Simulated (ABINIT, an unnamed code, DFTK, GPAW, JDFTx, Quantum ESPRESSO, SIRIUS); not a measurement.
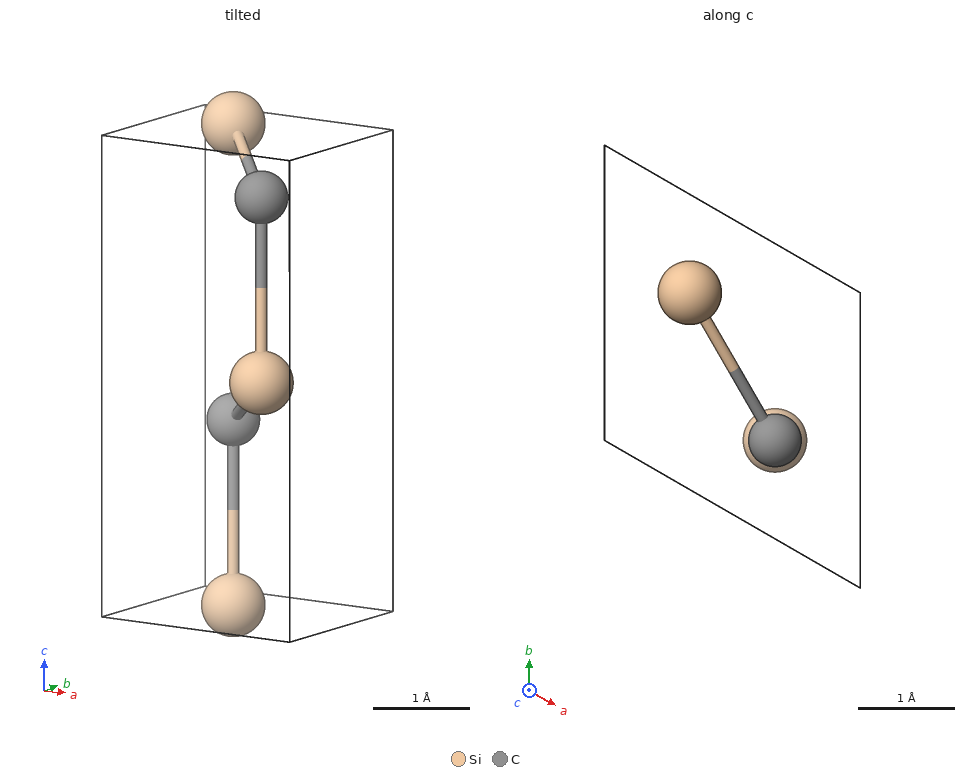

SiC, wurtzite, space group P6₃mc (No. 186), a = 3.076 Å, b = 3.076 Å, c = 5.048 Å, α = 90.00°, β = 90.00°, γ = 120.00° (10.34 Å³/atom). Shown here is a ball-and-stick view of the crystal, taken slightly off an axis and along the c axis. Atoms at the boundary of the conventional unit cell (the box) are drawn once for each face, edge or corner they touch. The cell is a structure as deposited in the Crystallography Open Database.

The cell was scaled uniformly, at fixed shape and fractional positions, in eight programs or potential sets. Alike in all runs: functional PBE; k mesh 10 × 10 × 5 on the run's cell of 4 atoms; occupations fermi-dirac, width 0.05 eV; no spin polarisation; no spin-orbit coupling.

Energies from the unnamed code (unnamed-code PAW soft_1):

| volume (Å³/atom) | E − E(lowest point) (meV/atom) |
| --- | --- |
| 9.721 | 45.46 |
| 9.927 | 24.02 |
| 10.134 | 9.74 |
| 10.341 | 1.92 |
| 10.548 | 0.00 |
| 10.755 | 3.41 |
| 10.961 | 11.67 |

What equilibrium volume and bulk modulus do these points give?

V0 = 10.52 Å³/atom, B0 = 213 GPa and B0′ = 3.9. V0 lies 1.7 % above the volume of the cell as given.

The same fit in all programs:

| program | V0 (Å³/atom) | B0 (GPa) | B0′ |
| --- | --- | --- | --- |
| unnamed code (unnamed-code PAW soft_1) | 10.52 | 213 | 3.9 |
| unnamed-code LAPW (all-electron) | 10.52 | 213 | 3.9 |
| Quantum ESPRESSO (SSSP 1.3 efficiency) | 10.53 | 213 | 3.9 |
| DFTK (PseudoDojo 0.4.1 standard) | ? | ? | ? |
| ABINIT (JTH PAW PBE v2.0) | 10.50 | 213 | 3.7 |
| GPAW (PAW data 1.2.1) | 10.59 | 213 | 3.9 |
| JDFTx (PseudoDojo 0.5 standard) | 10.52 | 212 | 3.9 |
| SIRIUS (PseudoDojo 0.4.1 standard) | 10.52 | 212 | 3.9 |

Estimate the row of DFTK (PseudoDojo 0.4.1 standard).

V0 = 10.52 Å³/atom, B0 = 212 GPa and B0′ = 3.9. The other rows span 10.50 to 10.59 Å³/atom and 212 to 213 GPa.

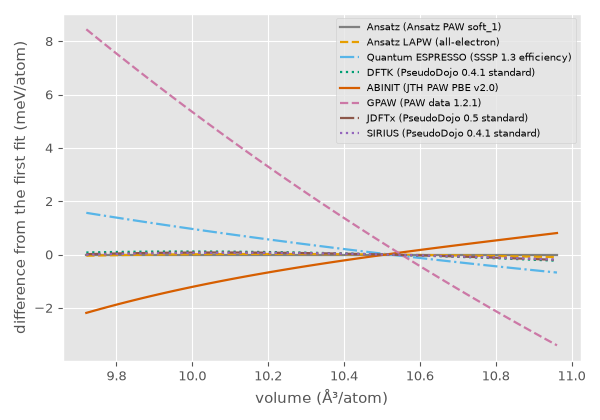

Each fitted curve, counted from its own minimum, less that of the unnamed code (unnamed-code PAW soft_1). With one functional throughout, the spread comes from potentials, basis sets and numerical settings; B0′ is uncertain by a few tenths over so narrow a range.

Caveat: the cell was scaled at fixed shape and fractional positions, which overstates the stiffness of a crystal with free parameters, most of all of layers and chains.

Wall times with 4 atoms in the input, where recorded: PBE equation of state in the unnamed code (2 runs), 11 to 47 s each on 1 to 2 threads. They ran on various Arm Neoverse and Intel Xeon processors. The hosts were shared, so the times are rough. The unnamed code was a development build. Quantum ESPRESSO was version 7.5.
